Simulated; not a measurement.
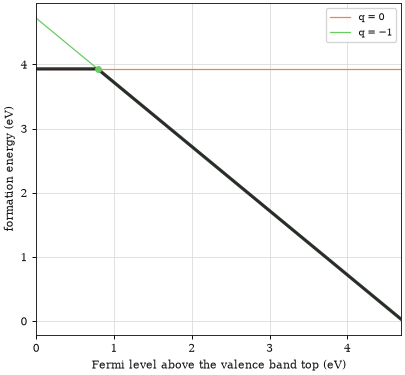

The plot gives the computed formation energy of each charge state against the Fermi level for La on Zr in ZrSiO₄. The thick line follows the lowest charge state; the axis spans the host's computed gap.

Cell as given: a = 5.551 Å, b = 5.551 Å, c = 5.551 Å, α = 106.85°, β = 106.85°, γ = 114.86°; 12 atoms.

Computed with an electronic-structure code: plane-wave DFT with PAW datasets, no spin-orbit coupling: charge states of a defect in a supercell, each relaxed, energies with the Fermi level at the host's valence band top, point-charge and alignment terms added, levels over that top; states with a carrier in a band of the host get no energy and no level, and a charge is named only where none of them lies lower; host gap over the whole zone. Level: PBEsol.

- host atoms in supercell: 36
- wave cutoff: 420 eV
- k mesh: 2×2×2
- k shift: (0, 0, 0) (mesh steps)
- xc grid: 2
- gaussian smearing: 0.02 eV
- start displacement: 0 Å
- electrons started on: no chosen atoms
- host gap: 4.696 eV

At which Fermi levels does the stable charge change?

Answer. The stable charge changes at 0.79 eV (0/−1) above the valence band top.

Which charge is stable in p-type, intrinsic and n-type conditions?

Answer. Of the charges run, the lowest is 0 at the valence band top, −1 at mid-gap and −1 at the conduction band bottom, 4.70 eV higher.

What is the formation energy at mid-gap?

Answer. With the Fermi level at mid-gap the formation energy is 2.4 eV against the elements' standard states.

Note: no random start, atoms held to the supercell's symmetry; small supercell.

Wall time of the runs with 36 atoms in the input: PBEsol single point, 4.3 s; PBEsol relaxation (2 runs), 20 to 46 s each. They ran on 8 threads of Arm Neoverse V1. Launch command: `dft run input.yaml --threads 8 --pin off --max-ram 16384MiB --backend cpu --events-out ev --progress --plain --runs-dir out`. Each time covers all that its run computed. The machines were shared, so the times are rough. The program was a development build.
